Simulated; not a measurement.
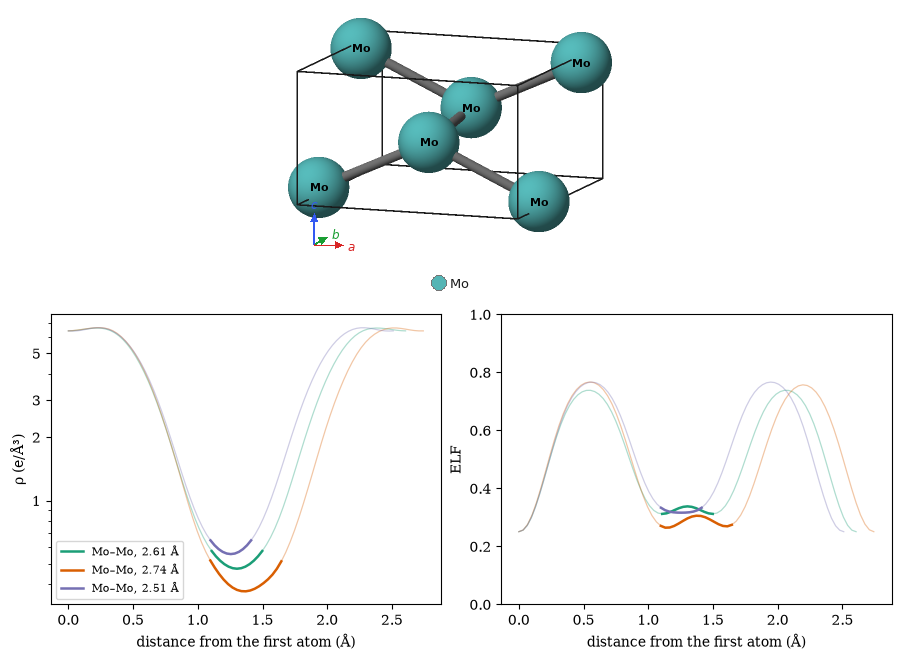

*Mo. Valence charge density (pseudo) and ELF along straight lines between neighbouring atoms. Thin, pale parts lie inside the atomic spheres. The structure is drawn too.*

Space group Imma; a cell that goes back to a database of computed crystals (as listed there, or changed since), not necessarily the ambient phase; computed without spin polarisation.

All numbers below come from DFT PBEsol, scalar-relativistic, plane waves, PAW.

In a PAW calculation such maps are meaningful between the atoms, not at the nuclei.

```
CELL_PARAMETERS angstrom
0.00000 -4.74986 0.00000
0.00000 0.00000 4.98414
-2.74234 0.00000 0.00000
ATOMIC_POSITIONS crystal
Mo 0.00000 0.75000 0.94530
Mo 0.50000 0.25000 0.44530
Mo 0.50000 0.75000 0.55470
Mo 0.00000 0.25000 0.05470
```

### Compare the contacts.

Mo–Mo (2.61 Å): the density is about 0.47 e/Å³ at the midpoint; the ELF is about 0.35 at the midpoint.
Mo–Mo (2.74 Å): ρ at the midpoint is about 0.37 e/Å³; the ELF is about 0.30 at the midpoint.
Mo–Mo (2.51 Å): ρ at the midpoint is about 0.56 e/Å³; the ELF is about 0.30 at the midpoint.

The PBEsol single point behind this (2 atoms in its input) took 15 s on 2 threads of Intel Xeon 6975P-C (Granite Rapids), with a peak memory of 1.1 GiB. Launch command: `dft run input.yaml --threads 2 --pin off --max-ram 5120MiB --backend cpu --events-out ev --progress --plain --runs-dir out`. The host was shared, and the program was a development build.
